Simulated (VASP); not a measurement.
# Run report: MgO, molecular dynamics (part 2 of 4)

MgO (Fm-3m, 16 atoms in the cell); Kohn-Sham DFT of a periodic cell, PBE with TS-HI, VASP PAW PBE potentials, materialsproject, no spin polarisation (VASP 6.6.1); cutoff 420 eV, 1×1×1 k-mesh, methfessel-paxton 2 of 0.2 eV. The structure derives from a Materials Project entry. The settings are looser than a standard set-up, so the numbers are not reference values.

Geometry of the input (Å; fractional positions):
```
0.0000  4.1940  4.1940
4.1940  0.0000  4.1940
4.1940  4.1940  0.0000
Mg 0.0000  0.0000  0.0000
Mg 0.0000  -0.0000  0.5000
Mg 0.0000  0.5000  -0.0000
Mg 0.0000  0.5000  0.5000
Mg 0.5000  0.0000  -0.0000
Mg 0.5000  0.0000  0.5000
Mg 0.5000  0.5000  -0.0000
Mg 0.5000  0.5000  0.5000
O  0.2500  0.2500  0.2500
O  0.2500  0.2500  0.7500
O  0.2500  0.7500  0.2500
O  0.2500  0.7500  0.7500
O  0.7500  0.2500  0.2500
O  0.7500  0.2500  0.7500
O  0.7500  0.7500  0.2500
O  0.7500  0.7500  0.7500
```

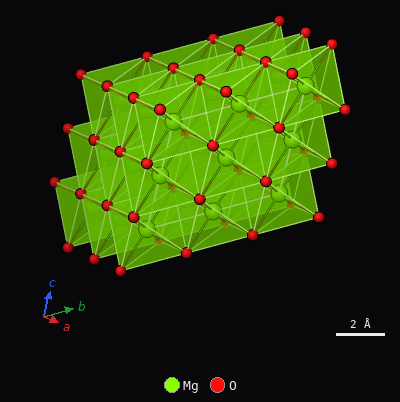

*The input geometry (polyhedral view of the cell of the calculation, seen slightly off an axis; polyhedra are completed across the faces of the cell).*

OSZICAR, continued:
```
DAV:   1    -0.868764245449E+02   -0.35510E-01   -0.74062E-05   212   0.155E+00    0.141E-02
RMM:   2    -0.868764870002E+02   -0.62455E-04   -0.66860E-04   134   0.116E-01    0.224E-02
RMM:   3    -0.868764957237E+02   -0.87235E-05   -0.65726E-05   112   0.389E-02    0.280E-02
RMM:   4    -0.868764860809E+02    0.96428E-05   -0.12041E-05    78   0.165E-02
     26 T=   244. E= -.87861848E+02 F= -.88274770E+02 E0= -.88283375E+02  EK= 0.47274E+00 SP= -.19E+00 SK= 0.13E+00
       N       E                     dE             d eps       ncg     rms          rms(c)
DAV:   1    -0.869128214989E+02   -0.36326E-01   -0.67663E-03   228   0.151E+00    0.144E-01
RMM:   2    -0.869123071076E+02    0.51439E-03   -0.27462E-03   134   0.199E-01    0.548E-02
RMM:   3    -0.869123700294E+02   -0.62922E-04   -0.25345E-03   146   0.126E-01    0.497E-02
RMM:   4    -0.869123069099E+02    0.63120E-04   -0.36368E-04   111   0.627E-02    0.981E-03
RMM:   5    -0.869123160606E+02   -0.91508E-05   -0.15761E-04   115   0.370E-02    0.159E-02
RMM:   6    -0.869123077771E+02    0.82836E-05   -0.19463E-05    83   0.152E-02
     27 T=   267. E= -.87861879E+02 F= -.88310424E+02 E0= -.88318996E+02  EK= 0.51701E+00 SP= -.21E+00 SK= 0.15E+00
       N       E                     dE             d eps       ncg     rms          rms(c)
DAV:   1    -0.869467043002E+02   -0.34388E-01   -0.67500E-03   228   0.183E+00    0.122E-01
RMM:   2    -0.869463703333E+02    0.33397E-03   -0.28441E-03   135   0.201E-01    0.622E-02
RMM:   3    -0.869464301039E+02   -0.59771E-04   -0.30817E-03   145   0.137E-01    0.598E-02
RMM:   4    -0.869463419516E+02    0.88152E-04   -0.59311E-04   112   0.744E-02    0.109E-02
RMM:   5    -0.869463559185E+02   -0.13967E-04   -0.19200E-04   119   0.392E-02    0.227E-02
RMM:   6    -0.869463388253E+02    0.17093E-04   -0.37331E-05    96   0.187E-02    0.619E-03
RMM:   7    -0.869463388263E+02   -0.10677E-08   -0.13450E-05    60   0.105E-02
     28 T=   289. E= -.87862012E+02 F= -.88344407E+02 E0= -.88352962E+02  EK= 0.56078E+00 SP= -.24E+00 SK= 0.16E+00
       N       E                     dE             d eps       ncg     rms          rms(c)
DAV:   1    -0.869767172318E+02   -0.30378E-01   -0.10363E-03   204   0.168E+00    0.525E-02
RMM:   2    -0.869766701169E+02    0.47115E-04   -0.55939E-04   134   0.115E-01    0.252E-02
RMM:   3    -0.869766786920E+02   -0.85751E-05   -0.52859E-04   142   0.669E-02    0.235E-02
RMM:   4    -0.869766657474E+02    0.12945E-04   -0.91479E-05   107   0.349E-02    0.412E-03
RMM:   5    -0.869766681162E+02   -0.23688E-05   -0.33077E-05    95   0.187E-02
     29 T=   311. E= -.87862107E+02 F= -.88374667E+02 E0= -.88383224E+02  EK= 0.60215E+00 SP= -.27E+00 SK= 0.18E+00
       N       E                     dE             d eps       ncg     rms          rms(c)
DAV:   1    -0.870018234726E+02   -0.25158E-01   -0.49639E-04   188   0.183E+00    0.290E-02
RMM:   2    -0.870018588544E+02   -0.35382E-04   -0.63152E-04   134   0.121E-01    0.255E-02
RMM:   3    -0.870018451902E+02    0.13664E-04   -0.11702E-04   123   0.432E-02    0.104E-02
RMM:   4    -0.870018442384E+02    0.95176E-06   -0.23765E-05    90   0.188E-02
     30 T=   330. E= -.87862248E+02 F= -.88399848E+02 E0= -.88408429E+02  EK= 0.63968E+00 SP= -.29E+00 SK= 0.19E+00
```

Parts of OUTCAR:
```
PREC = Normal
   ENCUT = 420
   EDIFF = 1E-5
   ISMEAR = 2
   LREAL = Auto
   LASPH = True
   NELM = 100
   ISIF = 2
   GGA = PE
   IVDW = 21
   IBRION = 0
   NSW = 30
   POTIM = 1
   TEBEG = 700
   ISYM = 0
   NELMIN = 4
  IVDW =  21
  VDW_C6AU =    627.000    15.600 au
  VDW_ALPHA =   71.000   5.400 au
  VDW_R0AU =    4.271   3.194 au
  VDW_RADIUS =    50.000 A
  VDW_IDAMPF =  0
  VDW_S6 =     1.000
  VDW_SR =     0.950
  VDW_D =    20.000

 ion  position               nearest neighbor table
   1  0.000  0.000  0.000-  10 2.10  11 2.10  12 2.10  13 2.10  14 2.10  15 2.10
   2  0.000  0.000  0.500-   9 2.10  11 2.10  12 2.10  13 2.10  14 2.10  16 2.10
   3  0.000  0.500  0.000-   9 2.10  10 2.10  12 2.10  13 2.10  15 2.10  16 2.10
   4  0.000  0.500  0.500-   9 2.10  10 2.10  11 2.10  14 2.10  15 2.10  16 2.10
   5  0.500  0.000  0.000-   9 2.10  10 2.10  11 2.10  14 2.10  15 2.10  16 2.10
   6  0.500  0.000  0.500-   9 2.10  10 2.10  12 2.10  13 2.10  15 2.10  16 2.10
   7  0.500  0.500  0.000-   9 2.10  11 2.10  12 2.10  13 2.10  14 2.10  16 2.10
   8  0.500  0.500  0.500-  10 2.10  11 2.10  12 2.10  13 2.10  14 2.10  15 2.10
   9  0.250  0.250  0.250-   2 2.10   3 2.10   4 2.10   5 2.10   6 2.10   7 2.10
  10  0.250  0.250  0.750-   1 2.10   3 2.10   4 2.10   5 2.10   6 2.10   8 2.10
  11  0.250  0.750  0.250-   1 2.10   2 2.10   4 2.10   5 2.10   7 2.10   8 2.10
  12  0.250  0.750  0.750-   1 2.10   2 2.10   3 2.10   6 2.10   7 2.10   8 2.10
  13  0.750  0.250  0.250-   1 2.10   2 2.10   3 2.10   6 2.10   7 2.10   8 2.10
  14  0.750  0.250  0.750-   1 2.10   2 2.10   4 2.10   5 2.10   7 2.10   8 2.10
  15  0.750  0.750  0.250-   1 2.10   3 2.10   4 2.10   5 2.10   6 2.10   8 2.10
  16  0.750  0.750  0.750-   2 2.10   3 2.10   4 2.10   5 2.10   6 2.10   7 2.10

IMPORTANT INFORMATION: All symmetrisations will be switched off!
NOSYMM: (Re-)initialisation of all symmetry stuff for point group C_1.

----------------------------------------------------------------------------------------

                                     Primitive cell

  volume of cell :     147.5422

  direct lattice vectors                    reciprocal lattice vectors
     0.000000000  4.194002785  4.194002785    -0.119217851  0.119217851  0.119217851
     4.194002785  0.000000000  4.194002785     0.119217851 -0.119217851  0.119217851
     4.194002785  4.194002785  0.000000000     0.119217851  0.119217851 -0.119217851

  length of vectors
     5.931215620  5.931215620  5.931215620     0.206491375  0.206491375  0.206491375

  position of ions in fractional coordinates (direct lattice)
     0.000000000  0.000000000  0.000000000
     0.000000000  0.000000000  0.500000000
     0.000000000  0.500000000  0.000000000
     0.000000000  0.500000000  0.500000000
     0.500000000  0.000000000  0.000000000
     0.500000000  0.000000000  0.500000000
     0.500000000  0.500000000  0.000000000
     0.500000000  0.500000000  0.500000000
     0.250000000  0.250000000  0.250000000
     0.250000000  0.250000000  0.750000000
     0.250000000  0.750000000  0.250000000
     0.250000000  0.750000000  0.750000000
     0.750000000  0.250000000  0.250000000
     0.750000000  0.250000000  0.750000000
     0.750000000  0.750000000  0.250000000
     0.750000000  0.750000000  0.750000000

  ion indices of the primitive-cell ions
   primitive index   ion index
                 1           1
                 2           2
                 3           3
                 4           4
                 5           5
                 6           6
                 7           7
                 8           8
                 9           9
                10          10
                11          11
                12          12
                13          13
                14          14
                15          15
                16          16

----------------------------------------------------------------------------------------

 KPOINTS: Automatic mesh

Automatic generation of k-mesh.
 Grid dimensions read from file:
 generate k-points for:    1    1    1

 Generating k-lattice:

  Cartesian coordinates                     Fractional coordinates (reciprocal lattice)
    -0.119217851  0.119217851  0.119217851     1.000000000  0.000000000  0.000000000
     0.119217851 -0.119217851  0.119217851     0.000000000  1.000000000  0.000000000
     0.119217851  0.119217851 -0.119217851     0.000000000  0.000000000  1.000000000

  Length of vectors
     0.206491375  0.206491375  0.206491375

  Shift w.r.t. Gamma in fractional coordinates (k-lattice)
     0.000000000  0.000000000  0.000000000

 Subroutine IBZKPT returns following result:
 ===========================================

 Found      1 irreducible k-points:

 Following reciprocal coordinates:
            Coordinates               Weight
  0.000000  0.000000  0.000000      1.000000
   k-points           NKPTS =      1   k-points in BZ     NKDIM =      1   number of bands    NBANDS=     67
   number of dos      NEDOS =    301   number of ions     NIONS =     16
   total plane-waves  NPLWV =  27000
   dimension x,y,z NGX =    30 NGY =   30 NGZ =   30
   dimension x,y,z NGXF=    60 NGYF=   60 NGZF=   60
   ions per type =               8   8
   NGX,Y,Z   is equivalent  to a cutoff of   8.41,  8.41,  8.41 a.u.
   NGXF,Y,Z  is equivalent  to a cutoff of  16.82, 16.82, 16.82 a.u.
 SYSTEM =  unknown system
   PREC   = normal    normal or accurate (medium, high low for compatibility)
   ISTART =      0    job   : 0-new  1-cont  2-samecut
   ICHARG =      2    charge: 1-file 2-atom 10-const
   ISPIN  =      1    spin polarized calculation?
   LNONCOLLINEAR =      F non collinear calculations
   LSORBIT =      F    spin-orbit coupling
   LASPH  =      T    aspherical Exc in radial PAW
   ENCUT  =  420.0 eV  30.87 Ry    5.56 a.u.   9.91  9.91  9.91*2*pi/ulx,y,z
   NELM   =    100;   NELMIN=  4; NELMDL= -5     # of ELM steps
   EDIFF  = 0.1E-04   stopping-criterion for ELM
   LREAL  =      T    real-space projection
   EDIFFG = 0.1E-03   stopping-criterion for IOM
   NSW    =     30    number of steps for IOM
   IBRION =      0    ionic relax: 0-MD 1-quasi-New 2-CG
   NFREE  =      0    steps in history (QN), initial steepest desc. (CG)
   ISIF   =      2    stress and relaxation
   ISYM   =      0    0-nonsym 1-usesym 2-fastsym
   POTIM  = 1.0000    time-step for ionic-motion
   TEBEG  =  700.0;   TEEND  = 700.0 temperature during run
   PSTRESS=    0.0 pullay stress
   NELECT =     112.0000    total number of electrons
   NUPDOWN=      -1.0000    fix difference up-down
   EMIN   =  10.00;   EMAX   =-10.00  energy-range for DOS
   EFERMI =   0.00;   METHOD = LEGACY
   ISMEAR =     2;   SIGMA  =   0.20  broadening in eV -4-tet -1-fermi 0-gaus
   EFERMI_NEDOS =   21; number of points for ismear=-14 and -15
   IALGO  =     68    algorithm
   IMIX   =      4    mixing-type and parameters
     AMIX     =   0.40;   BMIX     =  1.00
     AMIX_MAG =   1.60;   BMIX_MAG =  1.00
  volume/ion in A,a.u.               =       9.22        62.23
  Fermi-wavevector in a.u.,A,eV,Ry     =   1.493398  2.822112 30.344210  2.230236
  Thomas-Fermi vector in A             =   2.605803
   LORBIT       =      0    0 simple, 1 ext, 2 COOP (PROOUT), +10 PAW based schemes
   GGA     = PE    functional components
   LHFCALC =     F    Hartree Fock is set to
   AEXX    =    0.0000 exact exchange contribution
   IVDW    =    21    specifies the selected vdW correction
   LEPSILON=     F    determine dielectric tensor
   LRPA    =     F    only Hartree local field effects (RPA)
 molecular dynamics for ions
 non-spin polarized calculation
 RMM-DIIS sequential band-by-band and
 Methfessel and Paxton  Order N= 2 SIGMA  =   0.20
  energy-cutoff  :      420.00
  volume of cell :      147.54
 maximum number of plane-waves:      2891
   NGX = 19   NGY = 19   NGZ = 19

--------------------------------------- Ionic step        1  -------------------------------------------

 number of electron     112.0000389 magnetization

 Free energy of the ion-electron system (eV)
  ---------------------------------------------------
  ext. energy  EPLUGINS =         0.00000000
  ---------------------------------------------------
  free energy    TOTEN  =       -87.81971424 eV

  energy without entropy =      -87.85274753  energy(sigma->0) =      -87.82797256

------------------------ aborting loop because EDIFF is reached ----------------------------------------

  Hirshfeld charges:
            ion         q(e)
   ------------------------------
      1     Mg          0.386
      2     Mg          0.386
      3     Mg          0.386
      4     Mg          0.386
      5     Mg          0.386
      6     Mg          0.386
      7     Mg          0.386
      8     Mg          0.386
      9     O          -0.386
     10     O          -0.386
     11     O          -0.386
     12     O          -0.386
     13     O          -0.386
     14     O          -0.386
     15     O          -0.386
     16     O          -0.386

  Tkatchenko/Scheffler method for vdW energy calculation

  Number of pair interactions contributing to vdW energy:  481792

  Edisp (eV):   -1.40248

  FORCE on cell =-STRESS in cart. coord.  units (eV):
  Direction    XX          YY          ZZ          XY          YZ          ZX
  --------------------------------------------------------------------------------------
  -------------------------------------------------------------------------------------
  Total       4.29204     4.29232     4.29243     0.02940     0.02933     0.02941
  in kB      46.60774    46.61077    46.61195     0.31929     0.31852     0.31936
  external pressure =       46.61 kB  Pullay stress =        0.00 kB

 VOLUME and BASIS-vectors are now :
 -----------------------------------------------------------------------------
  energy-cutoff  :      420.00
  volume of cell :      147.54
      direct lattice vectors                 reciprocal lattice vectors
     0.000000000  4.194002785  4.194002785    -0.119217851  0.119217851  0.119217851
     4.194002785  0.000000000  4.194002785     0.119217851 -0.119217851  0.119217851
     4.194002785  4.194002785  0.000000000     0.119217851  0.119217851 -0.119217851

 POSITION                                       TOTAL-FORCE (eV/Angst)
 -----------------------------------------------------------------------------------
      0.00000      0.00000      0.00000         0.000084     -0.000046      0.000011
      2.09700      2.09700      0.00000         0.000022     -0.000039      0.000001
      2.09700      0.00000      2.09700        -0.000058     -0.000036     -0.000047
      4.19400      2.09700      2.09700         0.000003     -0.000029     -0.000069
      0.00000      2.09700      2.09700        -0.000034     -0.000068      0.000037
      2.09700      4.19400      2.09700         0.000004      0.000010      0.000065
      2.09700      2.09700      4.19400        -0.000031      0.000097     -0.000009
      4.19400      4.19400      4.19400        -0.000077      0.000067     -0.000022
      2.09700      2.09700      2.09700        -0.000093     -0.000144      0.000053
      4.19400      4.19400      2.09700         0.000124      0.000117      0.000110
      4.19400      2.09700      4.19400         0.000017      0.000037      0.000091
      6.29100      4.19400      4.19400        -0.000093      0.000055     -0.000141
      2.09700      4.19400      4.19400         0.000072     -0.000096      0.000139
      4.19400      6.29100      4.19400        -0.000011     -0.000084     -0.000065
      4.19400      4.19400      6.29100        -0.000120     -0.000044     -0.000099
      6.29100      6.29100      6.29100         0.000077      0.000177     -0.000045
 -----------------------------------------------------------------------------------
    total drift:                               -0.000116     -0.000027      0.000009

  FREE ENERGIE OF THE ION-ELECTRON SYSTEM (eV)
  ---------------------------------------------------
  free  energy   TOTEN  =       -89.2221915552 eV

  energy  without entropy=      -89.2552248376  energy(sigma->0) =      -89.23044988

  ENERGY OF THE ELECTRON-ION-THERMOSTAT SYSTEM (eV)
  ---------------------------------------------------
% ion-electron   TOTEN  =       -89.222192  see above
  kinetic energy EKIN   =         1.357237
  kin. lattice  EKIN_LAT=         0.000000  (temperature  700.00 K)
  nose potential ES     =         0.000000
  nose kinetic   EPS    =         0.000000
  ---------------------------------------------------
  total energy   ETOTAL =       -87.864954 eV

--------------------------------------- Ionic step        2  -------------------------------------------

 number of electron     112.0000407 magnetization

------------------------ aborting loop because EDIFF is reached ----------------------------------------

  Tkatchenko/Scheffler method for vdW energy calculation

  Number of pair interactions contributing to vdW energy:  481805

  Edisp (eV):   -1.40202

  FORCE on cell =-STRESS in cart. coord.  units (eV):
  Direction    XX          YY          ZZ          XY          YZ          ZX
  --------------------------------------------------------------------------------------
  -------------------------------------------------------------------------------------
  Total       4.22770     4.23851     4.23707     0.03771     0.03758     0.02807
  in kB      45.90904    46.02643    46.01088     0.40948     0.40813     0.30477
  external pressure =       45.98 kB  Pullay stress =        0.00 kB

 VOLUME and BASIS-vectors are now :
 -----------------------------------------------------------------------------
  energy-cutoff  :      420.00
  volume of cell :      147.54
      direct lattice vectors                 reciprocal lattice vectors
     0.000000000  4.194002785  4.194002785    -0.119217851  0.119217851  0.119217851
     4.194002785  0.000000000  4.194002785     0.119217851 -0.119217851  0.119217851
     4.194002785  4.194002785  0.000000000     0.119217851  0.119217851 -0.119217851

 POSITION                                       TOTAL-FORCE (eV/Angst)
```

Timing: the VASP run behind this (16 atoms in its input) took 12 min on one MPI rank of Intel Xeon Platinum 8559C (Emerald Rapids). The command was `mpirun -np 1 vasp_std > vasp.out`. The host was shared, so the time is rough.
